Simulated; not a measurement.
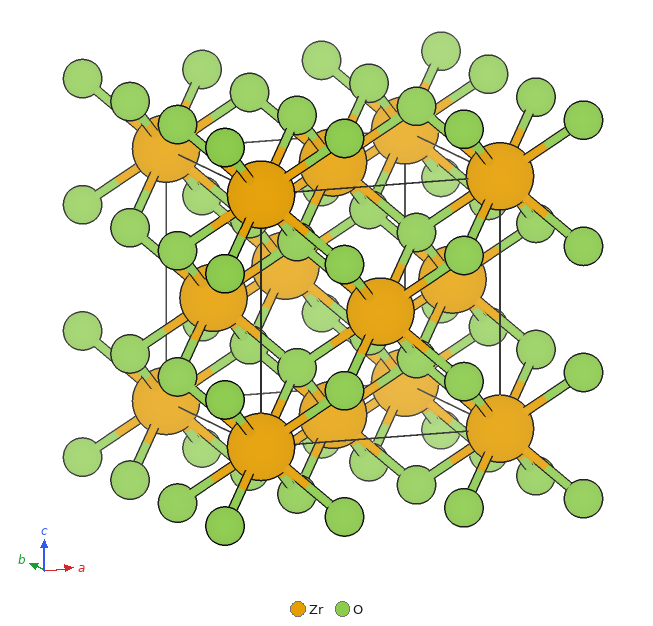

Figure: ball-and-stick view slightly off an axis. The conventional unit cell is outlined; an atom on or near a face, edge or corner is repeated at each equivalent position. Periodic images bonded to atoms of the box are shown as well.

The composition is ZrO2.

> Structure type?

Fluorite (CaF₂ type).

> What is O bonded to?

Each O has four Zr in a tetrahedral arrangement.

> Describe the coordination of Zr.

Eight O in a cubic arrangement. Not all metal-metal contacts are counted.

> What kind of network do the bonds form?

The bonds build a three-dimensional framework.

Origin of the cell: a structure as deposited in the Crystallography Open Database. The cell was then strained or its atoms displaced on purpose. The atoms were relaxed in a fixed cell with DFT, PBE, plane-wave PAW, scalar-relativistic, frozen cores.

At this level of theory the cell isn't at rest (compressed, at 9 GPa), so its distances can differ from those at equilibrium, the more so the softer the solid.

The run behind this (3 atoms in its input) took 5.4 s on one thread of Intel Xeon at 2.5 GHz (Skylake/Cascade Lake), with a peak memory of 0.35 GiB. Launch command: `dft run input.yaml --threads 1 --pin off --max-ram 3072MiB --backend cpu --events-out ev --progress --plain --runs-dir out`. The host was shared, and the program was a development build.
